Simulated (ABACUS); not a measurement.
**Electronic-structure run, with input and output: Fe (part 1 of 2)**

The run: band-structure run of Fe (2 atoms in the cell). Method and program: Kohn-Sham DFT of a periodic cell, PBEsol, SPMS ONCV 1.0 PBE, spin-polarised (ABACUS 3.10.1).

The structure derives from a Materials Project entry. It belongs to a series of runs on one base structure; here: bands on the converged density.

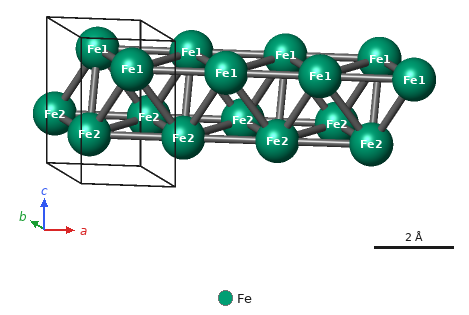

Figure 1. The structure as given in the input (ball-and-stick view of the cell of the calculation, repeated 4 × 2 × 1, seen slightly off an axis; atoms are numbered from 1 in the order of the input). Near neighbours in the crystal (not all of them lie inside the picture): Fe has 12 Fe at 2.38 to 2.43 Å.

### Input
```
INPUT_PARAMETERS
suffix              Fe
calculation         nscf
basis_type          pw
pseudo_dir          ./
symmetry            -1
dft_functional      pbesol
ecutwfc             90.0
pseudo_rcut         10
nspin               2
nbands              29
ks_solver           dav
smearing_method     fd
smearing_sigma      0.00367493
scf_thr             1e-08
scf_nmax            100
mixing_type         broyden
mixing_beta         0.4
init_chg            file
pw_diag_thr         1e-07
out_band            1
kpar                4
```

### File STRU
```
ATOMIC_SPECIES
Fe 55.8450 26_Fe_16_2.0_2.5_pbe_n_v1.0.upf

LATTICE_CONSTANT
1.8897261246

LATTICE_VECTORS
2.4341575853 0.0000000000 0.0000000000
-1.2170787927 2.1080423057 0.0000000000
0.0000000000 0.0000000000 3.8419344700

ATOMIC_POSITIONS
Direct

Fe
0.0
2
0.6666666667 0.3333333333 0.7500000000 1 1 1 mag 3
0.3333333333 0.6666666667 0.2500000000 1 1 1 mag 3
```

### File KPT
```
K_POINTS
12
Line
0.00000000 0.00000000 0.00000000 10 // G
0.50000000 0.00000000 0.00000000 10 // M
0.33333333 0.33333333 0.00000000 10 // K
0.00000000 0.00000000 0.00000000 10 // G
0.00000000 0.00000000 0.50000000 10 // A
0.50000000 0.00000000 0.50000000 10 // L
0.33333333 0.33333333 0.50000000 10 // H
0.00000000 0.00000000 0.50000000 1 // A
0.50000000 0.00000000 0.50000000 10 // L
0.50000000 0.00000000 0.00000000 1 // M
0.33333333 0.33333333 0.00000000 10 // K
0.33333333 0.33333333 0.50000000 1 // H
```

Hardware: 4 threads of Intel Xeon (Granite Rapids), 16 GiB of memory available, shared host.

Launched with:
```bash
OMP_NUM_THREADS=1 mpirun -np 4 abacus > log
```

### Output
```
ABACUS v3.10.1

               Atomic-orbital Based Ab-initio Computation at UStc

 ------------------------------------------------------------------------------------

 READING GENERAL INFORMATION
                           global_out_dir = OUT.Fe/
                           global_in_card = INPUT
                               pseudo_dir = ./
                              orbital_dir =
                                    DSIZE = 4
                                    GSIZE = 1

 READING UNITCELL INFORMATION
                                    ntype = 1
                  lattice constant (Bohr) = 1.88973
              lattice constant (Angstrom) = 1

 READING ATOM TYPE 1
                               atom label = Fe
                      L=0, number of zeta = 1
                      L=1, number of zeta = 1
                      L=2, number of zeta = 1
             number of atom for this type = 2
               magnetization of element 1 = 3

                        TOTAL ATOM NUMBER = 2
DIRECT COORDINATES
    atom                   x                   y                   z     mag                  vx                  vy                  vz
taud_Fe1            0.6666666667        0.3333333333        0.7500000000  3.0000        0.0000000000        0.0000000000        0.0000000000
taud_Fe2            0.3333333333        0.6666666667        0.2500000000  3.0000        0.0000000000        0.0000000000        0.0000000000

                          Volume (Bohr^3) = 133.038
                             Volume (A^3) = 19.7141

 Lattice vectors: (Cartesian coordinate: in unit of a_0)
             +2.43416                  +0                  +0
             -1.21708            +2.10804                  +0
                   +0                  +0            +3.84193
 Reciprocal vectors: (Cartesian coordinate: in unit of 2 pi/a_0)
             +0.41082           +0.237187                  -0
                   -0           +0.474374                  -0
                   +0                  -0           +0.260286
 The esolver type has been set to : ksdft_pw

                PAO radial cut off (Bohr) = 10

 Read in pseudopotential file is 26_Fe_16_2.0_2.5_pbe_n_v1.0.upf
                     pseudopotential type = NC
          exchange-correlation functional = PBE
                 nonlocal core correction = 1
                        valence electrons = 16
                                     lmax = 2
                           number of zeta = 4
                     number of projectors = 6
                           L of projector = 0
                           L of projector = 0
                           L of projector = 1
                           L of projector = 1
                           L of projector = 2
                           L of projector = 2
 XC functional updated to : pbesol
          exchange-correlation functional = PBESOL
     initial pseudo atomic orbital number = 20
 The readin total magnetization is 6

 SETUP THE ELECTRONS NUMBER
            electron number of element Fe = 16
      total electron number of element Fe = 32
            AUTOSET number of electrons:  = 32
                           occupied bands = 16
                                   NBANDS = 29
                                   NLOCAL = 18

%%%%%%%%%%%%%%%%%%%%%%%%%%%%%%%%%%%%%%%%%%%%%%%%%%%%%%%%%%%%%%%%%%%%%%%%%%%%%%%%%%%%%%%%%%%%%%%%%%%%%%%%%%
 Warning: the number of valence electrons in pseudopotential > 8 for Fe: [Ar] 3d6 4s2
 Pseudopotentials with additional electrons can yield (more) accurate outcomes, but may be less efficient.
 If you're confident that your chosen pseudopotential is appropriate, you can safely ignore this warning.
%%%%%%%%%%%%%%%%%%%%%%%%%%%%%%%%%%%%%%%%%%%%%%%%%%%%%%%%%%%%%%%%%%%%%%%%%%%%%%%%%%%%%%%%%%%%%%%%%%%%%%%%%%

 SETUP THE PLANE WAVE BASIS
 energy cutoff for charge/potential (unit:Ry) = 360
            fft grid for charge/potential = [ 27, 27, 45 ]
                        fft grid division = [ 1, 1, 1 ]
        big fft grid for charge/potential = [ 27, 27, 45 ]
                                     nbxx = 32805
                                     nrxx = 32805

 SETUP PLANE WAVES FOR CHARGE/POTENTIAL
                    number of plane waves = 15319
                         number of sticks = 517

 PARALLEL PW FOR CHARGE/POTENTIAL
     PROC   COLUMNS(POT)             PW
        1            517          15319
 --------------- sum -------------------
        1            517          15319
                            number of |g| = 796
                                  max |g| = 32.5583
                                  min |g| = 0

----------- Double Check Mixing Parameters Begin ------------
mixing_type: broyden
mixing_beta: 0.4
mixing_gg0: 1
mixing_gg0_min: 0.1
mixing_beta_mag: 1.6
mixing_gg0_mag: 0
mixing_ndim: 8
----------- Double Check Mixing Parameters End ------------

 SETUP K-POINTS
                                    nspin = 2
                                   nkstot = 93
K-POINTS DIRECT COORDINATES
 KPOINTS    DIRECT_X    DIRECT_Y    DIRECT_Z  WEIGHT
       1  0.00000000  0.00000000  0.00000000  1.0000
       2  0.05000000  0.00000000  0.00000000  1.0000
       3  0.10000000  0.00000000  0.00000000  1.0000
       4  0.15000000  0.00000000  0.00000000  1.0000
       5  0.20000000  0.00000000  0.00000000  1.0000
       6  0.25000000  0.00000000  0.00000000  1.0000
       7  0.30000000  0.00000000  0.00000000  1.0000
       8  0.35000000  0.00000000  0.00000000  1.0000
       9  0.40000000  0.00000000  0.00000000  1.0000
      10  0.45000000  0.00000000  0.00000000  1.0000
      11  0.50000000  0.00000000  0.00000000  1.0000
      12  0.48333333  0.03333333  0.00000000  1.0000
      13  0.46666667  0.06666667  0.00000000  1.0000
      14  0.45000000  0.10000000  0.00000000  1.0000
      15  0.43333333  0.13333333  0.00000000  1.0000
      16  0.41666666  0.16666666  0.00000000  1.0000
      17  0.40000000  0.20000000  0.00000000  1.0000
      18  0.38333333  0.23333333  0.00000000  1.0000
      19  0.36666666  0.26666666  0.00000000  1.0000
      20  0.35000000  0.30000000  0.00000000  1.0000
      21  0.33333333  0.33333333  0.00000000  1.0000
      22  0.30000000  0.30000000  0.00000000  1.0000
      23  0.26666666  0.26666666  0.00000000  1.0000
      24  0.23333333  0.23333333  0.00000000  1.0000
      25  0.20000000  0.20000000  0.00000000  1.0000
      26  0.16666666  0.16666666  0.00000000  1.0000
      27  0.13333333  0.13333333  0.00000000  1.0000
      28  0.10000000  0.10000000  0.00000000  1.0000
      29  0.06666667  0.06666667  0.00000000  1.0000
      30  0.03333333  0.03333333  0.00000000  1.0000
[... 63 further k points ...]

           k-point number in this process = 24
       minimum distributed K point number = 23
                             nks(nspin=2) = 48
                          nkstot(nspin=2) = 186

[... K-POINTS CARTESIAN COORDINATES: 48 rows ...]

[... K-POINTS DIRECT COORDINATES: 48 rows ...]

 SETUP PLANE WAVES FOR WAVE FUNCTIONS
     energy cutoff for wavefunc (unit:Ry) = 90
              fft grid for wave functions = [ 27, 27, 45 ]
                    number of plane waves = 2563
                         number of sticks = 163

 PARALLEL PW FOR WAVE FUNCTIONS
     PROC   COLUMNS(POT)             PW
        1            163           2563
 --------------- sum -------------------
        1            163           2563

 SETUP NONLOCAL PSEUDOPOTENTIALS IN PLANE WAVE BASIS
 Fe non-local projectors:
 projector 1 L=0
 projector 2 L=0
 projector 3 L=1
 projector 4 L=1
 projector 5 L=2
 projector 6 L=2
      TOTAL NUMBER OF NONLOCAL PROJECTORS = 36

 Init Non-Local PseudoPotential table :
 Init Non-Local-Pseudopotential done.

                                     npwx = 1928

 Make real space PAO into reciprocal space.
       max mesh points in Pseudopotential = 1001
     dq(describe PAO in reciprocal space) = 0.01
                                    max q = 1143

 number of pseudo atomic orbitals for Fe is 4
WARNING: norm of atomic wavefunction # 4 of atomic type Fe is 0.999905, renormalized

 -------------------------------------------
 NONSELF-CONSISTENT
 -------------------------------------------
                                 init_chg = file
 try to read charge from file
 Read in the charge density: OUT.Fe//Fe-CHARGE-DENSITY.restart

 PW ALGORITHM --------------- ION=   1  ELEC=   1--------------------------------
 k(1/186) Iter steps (avg)=12 threshold=1e-07
 k(2/186) Iter steps (avg)=11 threshold=1e-07
 k(3/186) Iter steps (avg)=11 threshold=1e-07
 k(4/186) Iter steps (avg)=13 threshold=1e-07
 k(5/186) Iter steps (avg)=10 threshold=1e-07
 k(6/186) Iter steps (avg)=13 threshold=1e-07
 k(7/186) Iter steps (avg)=10 threshold=1e-07
 k(8/186) Iter steps (avg)=10 threshold=1e-07
 k(9/186) Iter steps (avg)=9 threshold=1e-07
 k(10/186) Iter steps (avg)=9 threshold=1e-07
 k(11/186) Iter steps (avg)=9 threshold=1e-07
 k(12/186) Iter steps (avg)=9 threshold=1e-07
 k(13/186) Iter steps (avg)=9 threshold=1e-07
 k(14/186) Iter steps (avg)=10 threshold=1e-07
 k(15/186) Iter steps (avg)=11 threshold=1e-07
 k(16/186) Iter steps (avg)=11 threshold=1e-07
 k(17/186) Iter steps (avg)=12 threshold=1e-07
 k(18/186) Iter steps (avg)=13 threshold=1e-07
 k(19/186) Iter steps (avg)=14 threshold=1e-07
 k(20/186) Iter steps (avg)=19 threshold=1e-07
 k(21/186) Iter steps (avg)=15 threshold=1e-07
 k(22/186) Iter steps (avg)=18 threshold=1e-07
 k(23/186) Iter steps (avg)=15 threshold=1e-07
 k(24/186) Iter steps (avg)=12 threshold=1e-07
 k(25/186) Iter steps (avg)=11 threshold=1e-07
 k(26/186) Iter steps (avg)=10 threshold=1e-07
 k(27/186) Iter steps (avg)=11 threshold=1e-07
 k(28/186) Iter steps (avg)=13 threshold=1e-07
 k(29/186) Iter steps (avg)=11 threshold=1e-07
 k(30/186) Iter steps (avg)=12 threshold=1e-07
 k(31/186) Iter steps (avg)=11 threshold=1e-07
 k(32/186) Iter steps (avg)=10 threshold=1e-07
 k(33/186) Iter steps (avg)=9 threshold=1e-07
 k(34/186) Iter steps (avg)=9 threshold=1e-07
 k(35/186) Iter steps (avg)=9 threshold=1e-07
 k(36/186) Iter steps (avg)=9 threshold=1e-07
 k(37/186) Iter steps (avg)=9 threshold=1e-07
 k(38/186) Iter steps (avg)=10 threshold=1e-07
 k(39/186) Iter steps (avg)=10 threshold=1e-07
 k(40/186) Iter steps (avg)=11 threshold=1e-07
 k(41/186) Iter steps (avg)=11 threshold=1e-07
 k(42/186) Iter steps (avg)=13 threshold=1e-07
 k(43/186) Iter steps (avg)=14 threshold=1e-07
```
